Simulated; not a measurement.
Consider LaTe.

Input

```
crystal:
  lattice:
    - [0.0, 3.218, 3.218]
    - [3.218, 0.0, 3.218]
    - [3.218, 3.218, 0.0]
  atoms:
    - { symbol: La, position: [0.0, 0.0, 0.0] }
    - { symbol: Te, position: [0.5, 0.5, 0.5] }
hamiltonian:
  xc: pbesol
  pseudopotentials: { kind: paw }
  dispersion: d4
kpoints:
  mp_grid: { grid: [7, 7, 7] }
scf:
  occupations: { method: fermi_dirac, width: 0.05 }
output:
  forces: true
  stress: true
  eigenvalues: true
  write_density: true
  write_potential: true
  elf: true
  volumetric_format: npy
relax:
  f_tol: 0.01
  max_steps: 40
  cell: { stress_tol: 0.05 }
```

Command:

```sh
dft run input.yaml --threads 2 --pin off --max-ram 5632MiB --backend cpu --events-out ev --progress --plain --runs-dir out
```

Below, planes, directions and counts refer to the conventional cell (a = 6.35 Å, b = 6.35 Å, c = 6.35 Å, α = 90.00°, β = 90.00°, γ = 90.00°).

The fields are those of the relaxed geometry.

Space group Fm-3m.

Method: Kohn-Sham DFT of a periodic cell, PBEsol with D4, built-in PAW.

Predict the valence pseudo-density and electron localisation function between the atoms.

La–Te (3.18 Å): ρ is about 0.21 e/Å³ halfway; the ELF peaks at about 0.65 in the valence shell of Te, 1.2 Å from its nucleus, and drops to about 0.20 between the two atoms.

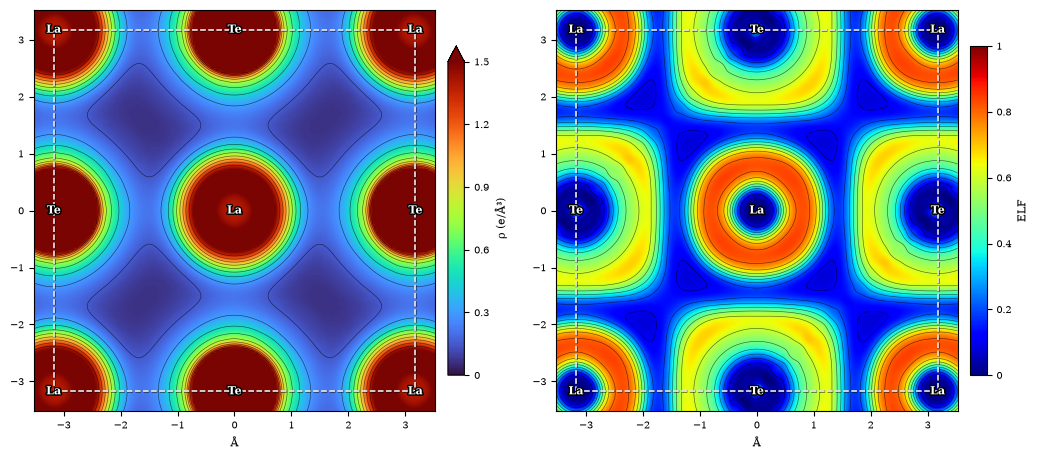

Computed valence pseudo-density and electron localisation function on the (010) plane of the conventional cell, in this order. 

The PBEsol+D4 cell relaxation behind this (2 atoms in its input) took 3.9 s of wall time on 2 threads of Intel Xeon Platinum 8488C (Sapphire Rapids), with a peak memory of 0.44 GiB. The host was shared, and the program was a development build.
